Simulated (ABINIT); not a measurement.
**HfO$_{2}$: single-point calculation**

- system: HfO$_{2}$ (Fm-3m, 3 atoms in the cell)
- method: Kohn-Sham DFT of a periodic cell, LDA, PseudoDojo NC SR LDA v0.4.1 standard, no spin polarisation (ABINIT 10.8.3)

The structure derives from an entry of the Crystallography Open Database.

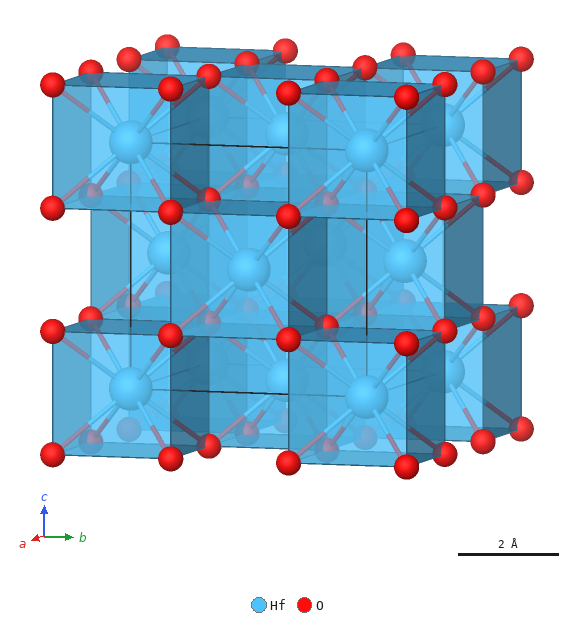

*The structure as given in the input (polyhedral view of the cell 4 times as large as that of the calculation, set on its symmetry axes, seen slightly off an axis; polyhedra are completed across the faces of the cell). An atom can appear more than once, as a periodic image.*

Summary

| quantity | value |
| --- | --- |
| outcome | converged |
| space group (tolerance 0.01 Å) | Fm-3m (225) |
| electrons treated | 24 |
| free energy | −2441.1401 eV |
| Fermi energy | 10.683 eV |
| gap on the k-point mesh | 4.00 eV |
| pressure | −0.05 GPa |
| largest force (length of the vector) | under 0.001 eV/Å |
| hardware | 4 threads of Intel Xeon (Sapphire Rapids), 16 GiB of memory available, shared host |
| wall time | 9 s (CPU time 35 s) |
| peak memory | 0.28 GiB |

Notes

Spin–orbit coupling is left out, which matters for Hf.

Input file
```
# Pseudopotentials
pp_dirpath "./"
pseudos "Hf.upf, O.upf"

# Structure
acell 3*1.0
rprim
     0.0000000000     4.6884417713     4.6884417713
     4.6884417713     0.0000000000     4.6884417713
     4.6884417713     4.6884417713     0.0000000000
ntypat 2
znucl 72 8
natom 3
typat 1 2 2
xcart
     0.0000000000     0.0000000000     0.0000000000
     7.0326626569     7.0326626569     7.0326626569
     2.3442208856     2.3442208856     2.3442208856
chkprim 0
chksymtnons 0
tolsym 1.0e-6

# Plane-wave basis
ecut 42.0

# k points
kptopt 1
ngkpt 7 7 7
nshiftk 1
shiftk 0.0 0.0 0.0

# Exchange and correlation
ixc 7

# Bands and occupations
nband 16
occopt 3
tsmear 0.00183747

# SCF cycle
nstep 100
tolvrs 1.0e-10

# Output
iomode 3
prtwf 0
prteig 0
prtebands 0
prtden 1
prtvha 1
prtvclmb 1
prtpot 1
prtelf 1
```

Command:
```bash
mpirun --bind-to none -np 4 abinit run.abi > log 2>&1
```

Output
```
.Version 10.8.3 of ABINIT
 Symmetries : space group Fm -3 m (#225); Bravais cF (face-center cubic)
================================================================================
 Values of the parameters that define the memory need of the present run
     intxc =       0    ionmov =       0      iscf =       7    lmnmax =       8
     lnmax =       8     mgfft =      40  mpssoang =       4    mqgrid =    3001
     natom =       3  nloc_mem =       1    nspden =       1   nspinor =       1
    nsppol =       1      nsym =      48    n1xccc =    2501    ntypat =       2
    occopt =       3   xclevel =       1
       mpw =        2698          nfft =       64000          nkpt =          20
================================================================================
================================================================================

--------------------------------------------------------------------------------
------------- Echo of variables that govern the present computation ------------
--------------------------------------------------------------------------------
 -outvars: echo values of preprocessed input variables --------
            acell      1.0000000000E+00  1.0000000000E+00  1.0000000000E+00 Bohr
              amu      1.78490000E+02  1.59994000E+01
          chkprim           0
      chksymtnons           0
             ecut      4.20000000E+01 Hartree
              ixc           7
         kptrlatt        7    0    0      0    7    0      0    0    7
          kptrlen      4.64132056E+01
            natom           3
            nband          16
            ngfft          40      40      40
             nkpt          20
            nstep         100
             nsym          48
           ntypat           2
           occopt           3
        prtebands           0
           prteig           0
           prtelf           1
           prtpot           1
         prtvclmb           1
           prtvha           1
            prtwf           0
            rprim      0.0000000000E+00  4.6884417713E+00  4.6884417713E+00
                       4.6884417713E+00  0.0000000000E+00  4.6884417713E+00
                       4.6884417713E+00  4.6884417713E+00  0.0000000000E+00
          spgroup         225
           tolsym      1.00000000E-06
           tolvrs      1.00000000E-10
           tsmear      1.83747000E-03 Hartree
            typat      1  2  2
           xangst      0.0000000000E+00  0.0000000000E+00  0.0000000000E+00
                       3.7215248075E+00  3.7215248075E+00  3.7215248075E+00
                       1.2405082692E+00  1.2405082692E+00  1.2405082692E+00
            xcart      0.0000000000E+00  0.0000000000E+00  0.0000000000E+00
                       7.0326626570E+00  7.0326626570E+00  7.0326626570E+00
                       2.3442208856E+00  2.3442208856E+00  2.3442208856E+00
             xred      0.0000000000E+00  0.0000000000E+00  0.0000000000E+00
                       7.5000000000E-01  7.5000000000E-01  7.5000000000E-01
                       2.5000000000E-01  2.5000000000E-01  2.5000000000E-01
            znucl       72.00000    8.00000

================================================================================

 chkinp: Checking input parameters for consistency.

================================================================================
== DATASET  1 ==================================================================

--- !DatasetInfo
iteration_state: {dtset: 1, }
dimensions: {natom: 3, nkpt: 20, mband: 16, nsppol: 1, nspinor: 1, nspden: 1, mpw: 2698, }
cutoff_energies: {ecut:  42.0, pawecutdg:  -1.0, }
electrons: {nelect:   2.40000000E+01, charge:   0.00000000E+00, occopt:   3.00000000E+00, tsmear:   1.83747000E-03, }
meta: {optdriver: 0, ionmov: 0, optcell: 0, iscf: 7, paral_kgb: 0, }
...

 Exchange-correlation functional for the present dataset will be:
  LDA: Perdew-Wang 92 LSD fit to Ceperley-Alder data - ixc=7
  J.P.Perdew and Y.Wang, PRB 45, 13244 (1992)

 Real(R)+Recip(G) space primitive vectors, cartesian coordinates (Bohr,Bohr^-1):
 R(1)=  0.0000000  4.6884418  4.6884418  G(1)= -0.1066452  0.1066452  0.1066452
 R(2)=  4.6884418  0.0000000  4.6884418  G(2)=  0.1066452 -0.1066452  0.1066452
 R(3)=  4.6884418  4.6884418  0.0000000  G(3)=  0.1066452  0.1066452 -0.1066452
 Unit cell volume ucvol=  2.0611784E+02 bohr^3
 Angles (23,13,12)=  6.00000000E+01  6.00000000E+01  6.00000000E+01 degrees

 getcut: wavevector=  0.0000  0.0000  0.0000  ngfft=  40  40  40
         ecut(hartree)=     42.000   => boxcut(ratio)=   2.06789

--- Pseudopotential description ------------------------------------------------
- pspini: atom type   1  psp file is ./Hf.upf
12 -1012 3 -1 1618                            pspcod,pspxc,lmax,lloc,mmax
     nproj     2     2     2     2

- pspini: atom type   2  psp file is ./O.upf
12 -1012 2 -1 926                             pspcod,pspxc,lmax,lloc,mmax
     nproj     2     2     1     0

   8.27749700E+02                                ecore*ucvol(ha*bohr**3)
--------------------------------------------------------------------------------

================================================================================

--- !BeginCycle
iteration_state: {dtset: 1, }
solver: {iscf: 7, nstep: 100, nline: 4, wfoptalg: 0, }
tolerances: {tolvrs: 1.00E-10, }
...

     iter   Etot(hartree)      deltaE(h)  residm     vres2
 ETOT  1  -89.413605511271    -8.941E+01 1.503E-01 1.289E+03
 ETOT  2  -89.217108838244     1.965E-01 1.332E-02 2.023E+03
 ETOT  3  -89.704380105834    -4.873E-01 1.093E-02 2.944E+01
 ETOT  4  -89.710236127018    -5.856E-03 3.123E-03 3.452E-02
 ETOT  5  -89.710237100132    -9.731E-07 1.347E-03 4.846E-02
 ETOT  6  -89.710244035750    -6.936E-06 9.725E-04 2.206E-03
 ETOT  7  -89.710244558717    -5.230E-07 4.638E-04 6.416E-05
 ETOT  8  -89.710244565758    -7.041E-09 3.330E-04 3.054E-06
 ETOT  9  -89.710244566125    -3.668E-10 4.201E-04 1.133E-07
 ETOT 10  -89.710244566145    -1.998E-11 2.844E-04 1.679E-11

 At SCF step   10       vres2   =  1.68E-11 < tolvrs=  1.00E-10 =>converged.

 Compute ELF
--------------------------------------------------------------------------------

 Compute kinetic energy density

 Compute gradient of the electron density
 Electron Localization Function (ELF) [min:0;max:1]
)     Maximum=    8.6693E-01  at reduced coord.    0.9250    0.9250    0.9500
)     Minimum=    7.5752E-04  at reduced coord.    0.2500    0.2500    0.2500
   Integrated=    7.1904E+01

--------------------------------------------------------------------------------
 End of ELF section

 Cartesian components of stress tensor (hartree/bohr^3)
  sigma(1 1)=  1.71452758E-06  sigma(3 2)=  0.00000000E+00
  sigma(2 2)=  1.71452758E-06  sigma(3 1)=  0.00000000E+00
  sigma(3 3)=  1.71452758E-06  sigma(2 1)=  0.00000000E+00

--- !ResultsGS
iteration_state: {dtset: 1, }
comment   : Summary of ground state results
lattice_vectors:
- [  0.0000000,   4.6884418,   4.6884418, ]
- [  4.6884418,   0.0000000,   4.6884418, ]
- [  4.6884418,   4.6884418,   0.0000000, ]
lattice_lengths: [   6.63046,    6.63046,    6.63046, ]
lattice_angles: [ 60.000,  60.000,  60.000, ] # degrees, (23, 13, 12)
lattice_volume:   2.0611784E+02
convergence: {deltae: -1.998E-11, res2:  1.679E-11, residm:  2.844E-04, diffor: null, }
etotal    :  -8.97102446E+01
entropy   :   0.00000000E+00
fermie    :   3.92592479E-01
cartesian_stress_tensor: # hartree/bohr^3
- [  1.71452758E-06,   0.00000000E+00,   0.00000000E+00, ]
- [  0.00000000E+00,   1.71452758E-06,   0.00000000E+00, ]
- [  0.00000000E+00,   0.00000000E+00,   1.71452758E-06, ]
pressure_GPa:  -5.0443E-02
xred      :
- [  0.0000E+00,   0.0000E+00,   0.0000E+00, Hf]
- [  7.5000E-01,   7.5000E-01,   7.5000E-01,  O]
- [  2.5000E-01,   2.5000E-01,   2.5000E-01,  O]
cartesian_forces: # hartree/bohr
- [ -0.00000000E+00,  -0.00000000E+00,  -0.00000000E+00, ]
- [ -0.00000000E+00,  -0.00000000E+00,  -0.00000000E+00, ]
- [ -0.00000000E+00,  -0.00000000E+00,  -0.00000000E+00, ]
force_length_stats: {min:   0.00000000E+00, max:   0.00000000E+00, mean:   0.00000000E+00, }
...

 Integrated electronic density in atomic spheres:
 ------------------------------------------------
 Atom  Sphere_radius  Integrated_density
    1        2.00000          8.33911297
    2        2.00000          6.39769120
    3        2.00000          6.39769120
================================================================================

 ----iterations are completed or convergence reached----

 Mean square residual over all n,k,spin=   20.813E-07; max=  28.436E-05
 reduced coordinates (array xred) for    3 atoms
       0.000000000000      0.000000000000      0.000000000000
       0.750000000000      0.750000000000      0.750000000000
       0.250000000000      0.250000000000      0.250000000000
 rms dE/dt=  0.0000E+00; max dE/dt=  0.0000E+00; dE/dt below (all hartree)
    1       0.000000000000      0.000000000000      0.000000000000
    2       0.000000000000      0.000000000000      0.000000000000
    3       0.000000000000      0.000000000000      0.000000000000

 cartesian coordinates (angstrom) at end:
    1      0.00000000000000     0.00000000000000     0.00000000000000
    2      3.72152480750176     3.72152480750176     3.72152480750176
    3      1.24050826916725     1.24050826916725     1.24050826916725

 cartesian forces (hartree/bohr) at end:
    1     -0.00000000000000    -0.00000000000000    -0.00000000000000
    2     -0.00000000000000    -0.00000000000000    -0.00000000000000
    3     -0.00000000000000    -0.00000000000000    -0.00000000000000
 frms,max,avg= 0.0000000E+00 0.0000000E+00   0.000E+00  0.000E+00  0.000E+00 h/b

 cartesian forces (eV/Angstrom) at end:
    1     -0.00000000000000    -0.00000000000000    -0.00000000000000
    2     -0.00000000000000    -0.00000000000000    -0.00000000000000
    3     -0.00000000000000    -0.00000000000000    -0.00000000000000
 frms,max,avg= 0.0000000E+00 0.0000000E+00   0.000E+00  0.000E+00  0.000E+00 e/A
 length scales=  1.000000000000  1.000000000000  1.000000000000 bohr
              =  0.529177210544  0.529177210544  0.529177210544 angstroms
 Fermi (or HOMO) energy (hartree) =   0.39259   Average Vxc (hartree)=  -0.48090
 Eigenvalues (hartree) for nkpt=  20  k points:
 kpt#   1, nband= 16, wtk=  0.00292, kpt=  0.0000  0.0000  0.0000 (reduced coord)
  -1.91870   -0.76269   -0.76269   -0.76269   -0.37989   -0.24969    0.09872    0.09872
   0.09872    0.28844    0.28844    0.28844    0.45546    0.45546    0.54094    0.72470
      occupation numbers for kpt#   1
   2.00000    2.00000    2.00000    2.00000    2.00000    2.00000    2.00000    2.00000
   2.00000    2.00000    2.00000    2.00000    0.00000    0.00000    0.00000    0.00000
 prteigrs : prtvol=0 or 1, do not print more k-points.

--- !EnergyTerms
iteration_state     : {dtset: 1, }
comment             : Components of total free energy in Hartree
kinetic             :  3.69531877153701E+01
hartree             :  1.32216849349066E+01
xc                  : -2.25458368986375E+01
Ewald energy        : -6.93059975193676E+01
psp_core            :  4.01590523975379E+00
local_psp           : -4.91395018749230E+01
non_local_psp       : -2.90968616324754E+00
internal            : -8.97102445661450E+01
'-kT*entropy'       :  1.87942306218436E-15
total_energy        : -8.97102445661450E+01
total_energy_eV     : -2.44114011511079E+03
band_energy         : -7.32109515633868E+00
...

 Cartesian components of stress tensor (hartree/bohr^3)
  sigma(1 1)=  1.71452758E-06  sigma(3 2)=  0.00000000E+00
  sigma(2 2)=  1.71452758E-06  sigma(3 1)=  0.00000000E+00
  sigma(3 3)=  1.71452758E-06  sigma(2 1)=  0.00000000E+00

-Cartesian components of stress tensor (GPa)         [Pressure= -5.0443E-02 GPa]
- sigma(1 1)=  5.04431429E-02  sigma(3 2)=  0.00000000E+00
- sigma(2 2)=  5.04431429E-02  sigma(3 1)=  0.00000000E+00
- sigma(3 3)=  5.04431429E-02  sigma(2 1)=  0.00000000E+00

== END DATASET(S) ==============================================================
================================================================================

 -outvars: echo values of variables after computation  --------
            acell      1.0000000000E+00  1.0000000000E+00  1.0000000000E+00 Bohr
           etotal     -8.9710244566E+01
            fcart     -0.0000000000E+00 -0.0000000000E+00 -0.0000000000E+00
                      -0.0000000000E+00 -0.0000000000E+00 -0.0000000000E+00
                      -0.0000000000E+00 -0.0000000000E+00 -0.0000000000E+00
            rprim      0.0000000000E+00  4.6884417713E+00  4.6884417713E+00
                       4.6884417713E+00  0.0000000000E+00  4.6884417713E+00
                       4.6884417713E+00  4.6884417713E+00  0.0000000000E+00
           strten      1.7145275771E-06  1.7145275771E-06  1.7145275771E-06
                       0.0000000000E+00  0.0000000000E+00  0.0000000000E+00
           xangst      0.0000000000E+00  0.0000000000E+00  0.0000000000E+00
                       3.7215248075E+00  3.7215248075E+00  3.7215248075E+00
                       1.2405082692E+00  1.2405082692E+00  1.2405082692E+00
             xred      0.0000000000E+00  0.0000000000E+00  0.0000000000E+00
                       7.5000000000E-01  7.5000000000E-01  7.5000000000E-01
                       2.5000000000E-01  2.5000000000E-01  2.5000000000E-01
 Calculation completed.
```
